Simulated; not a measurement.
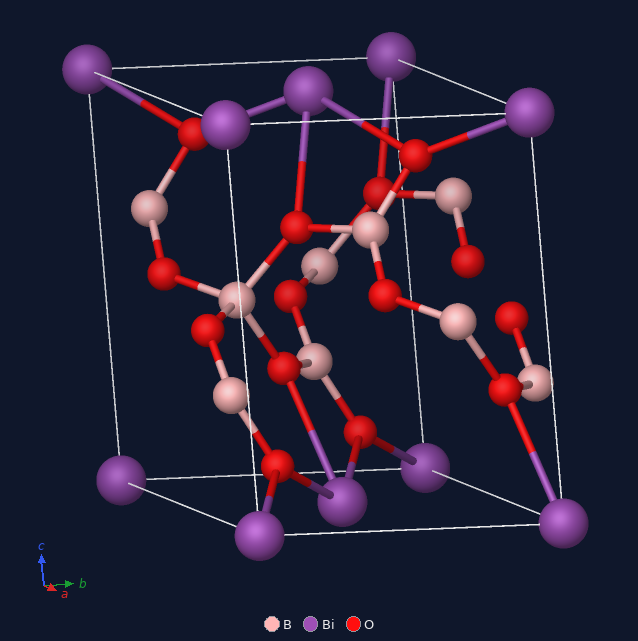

Crystal structure, ball-and-stick style, seen slightly off an axis. The lines enclose the conventional unit cell; boundary atoms appear with their images. Cell: a = 7.21 Å, b = 5.06 Å, c = 6.60 Å, α = 90.00°, β = 105.62°, γ = 90.00°.

Shown is a structure as deposited in the Crystallography Open Database, scaled to 104.1 % of the listed volume, as it stood before any relaxation. It was run through an electronic-structure code as a DFT input.

Question: Explain the picture.

Answer: The compound is BiB3O6. It is base-centred monoclinic, space group C2 (No. 5). In the cell are 2 Bi, 6 B, 12 O, which makes 2 formula units. Bi bonds to six O at about 2.1 to 2.7 Å. B takes two kinds of site: 2b with four O in a tetrahedral arrangement at about 1.5 Å; 4c with three O in a distorted trigonal planar arrangement at about 1.4 Å. O takes three kinds of site: 4c with two B in a bent arrangement at about 1.4 to 1.5 Å; 4c with two Bi and one B (about 2.1 to 2.7 Å to Bi, 1.4 Å to B); 4c with two B and one Bi (about 1.4 to 1.5 Å to B, 2.4 Å to Bi). The bonds build a three-dimensional framework.

The calculation used an electronic-structure code, DFT, PAW plane waves, r2SCAN, with cutoff 500 eV, k-points about 0.26 Å⁻¹ apart, Gaussian smearing of 0.057 eV, no spin polarisation.

Question: What is the band gap, if any?

Answer: An insulator at this level, with a gap of 4.39 eV on the k-mesh.

Question: List the Bader charges.

Answer: Bi +2.06 e; B +2.41 to +2.45 e; O -1.63 to -1.47 e.

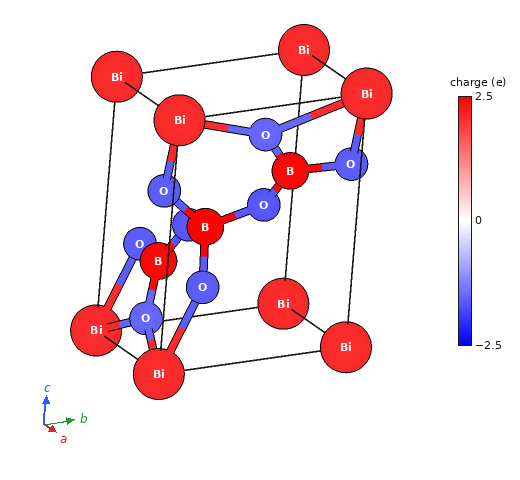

The atoms coloured by those charges. The run's cell of 10 atoms is drawn, so axes and origin can differ from the first picture.

Question: Do the forces and the stress vanish for this geometry?

Answer: No. The largest force is 0.84 eV/Å, on O. The pressure is -5.4 GPa, so the cell would contract.

Timing: the run behind this (10 atoms in its input) took 4.5 min of wall time on one thread (processor not recorded). The program was a development build.
